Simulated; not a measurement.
Input

```
crystal:
  lattice:
    - [0.0, 3.3023158178, -3.3023158178]
    - [3.3023158178, -3.3023158178, 0.0]
    - [-3.3023158178, -3.3023158178, -3.3023158178]
  atoms:
    - { symbol: Au, position: [0.6666666667, 0.3333333333, 0.8333333333] }
    - { symbol: Ag, position: [0.3333333333, 0.6666666667, 0.6666666667] }
    - { symbol: Au, position: [0.0, 0.0, 0.5] }
    - { symbol: Ag, position: [0.6666666667, 0.3333333333, 0.3333333333] }
    - { symbol: Ag, position: [0.3333333333, 0.6666666667, 0.1666666667] }
    - { symbol: Au, position: [0.0, 0.0, 0.0] }
basis:
  ecutwfc: 420
kpoints:
  mp_grid: { grid: [12, 12, 6] }
hamiltonian:
  xc: pbe
scf:
  occupations: { method: gaussian, width: 0.1 }
output:
  forces: true
  stress: true
  eigenvalues: true
  write_density: true
  write_potential: true
  elf: true
  volumetric_format: npy
relax:
  adjacent_minimum: "off"
  f_tol: 0.015
  max_steps: 60
  cell: { stress_tol: 0.15 }
```

Launched as:

```sh
dft run input.yaml --threads 1 --pin off --max-ram 2560MiB --backend cpu --events-out ev --progress --plain --runs-dir out
```

Below, planes, directions and counts refer to the conventional cell (a = 4.69 Å, b = 4.69 Å, c = 5.67 Å, α = 90.00°, β = 90.00°, γ = 120.00°).

The fields are those of the relaxed geometry.

Space group P3m1; a cell that goes back to a database of computed crystals (as listed there, or changed since), not necessarily the ambient phase.

Theory: DFT PBE, scalar-relativistic, plane waves, PAW.

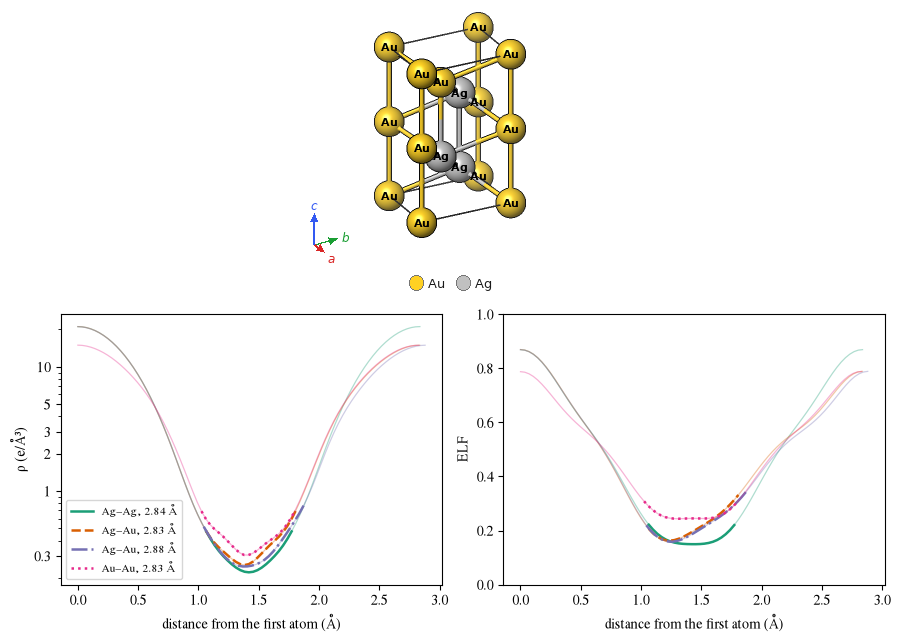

AgAu. Valence electron density and ELF along straight lines between neighbouring atoms. Thin, pale parts lie inside the atomic spheres. The structure is drawn too.

Core electrons are frozen (PAW), and the valence fields are smoothed inside the atomic spheres.

What can be read from the curves?

Ag–Ag (2.84 Å): the density is about 0.22 e/Å³ at the midpoint; the ELF is about 0.15 at the midpoint: no shared electron pair shows on this line.
Ag–Au (2.83 Å): ρ at the midpoint is about 0.26 e/Å³; the ELF is about 0.20 at the midpoint; no shared electron pair shows on this line.
Ag–Au (2.88 Å): ρ at the midpoint is about 0.25 e/Å³; the ELF is about 0.20 at the midpoint (no shared electron pair shows on this line).
Au–Au (2.83 Å): ρ is about 0.31 e/Å³ halfway; the ELF is about 0.25 at the midpoint (no shared electron pair shows on this line).

The PBE cell relaxation behind this (6 atoms in its input) took 7.1 min of wall time on one thread of Arm Neoverse V2, with a peak memory of 0.74 GiB. The host was shared with other jobs. The program was a development build.
